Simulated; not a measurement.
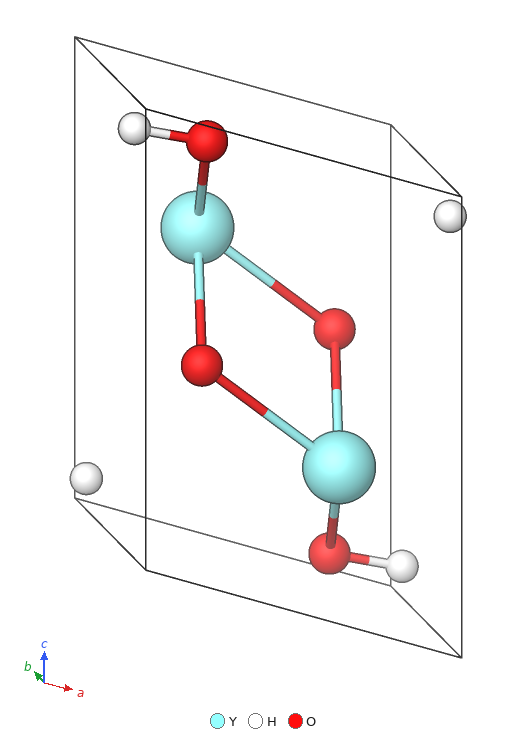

View slightly off an axis, drawn as a ball-and-stick model. The conventional unit cell is outlined; an atom on or near a face, edge or corner is repeated at each equivalent position.

Find the formula by counting the atoms in the cell.

YHO2. The cell holds 2 Y, 2 H, 4 O, counting shared atoms by their share.

What kind of lattice is this?

Primitive monoclinic.

State the space group and its number.

P2_1/m (No. 11), with Y on 2e, H on 2e, O on 2e and O on 2e.

Describe the environment of the H atoms.

Each H has one O.

Does the bonding give isolated units, chains, sheets or a framework?

The bonds build a three-dimensional framework.

The model was built from a structure listed in the Materials Project. The geometry was optimised with DFT, r2SCAN, plane waves, PAW.

The r2SCAN relaxation behind this (8 atoms in its input) took 37 s of wall time on 4 threads of Intel Xeon Platinum 8375C (Ice Lake), with a peak memory of 0.71 GiB. The host was shared, and the program was a development build.
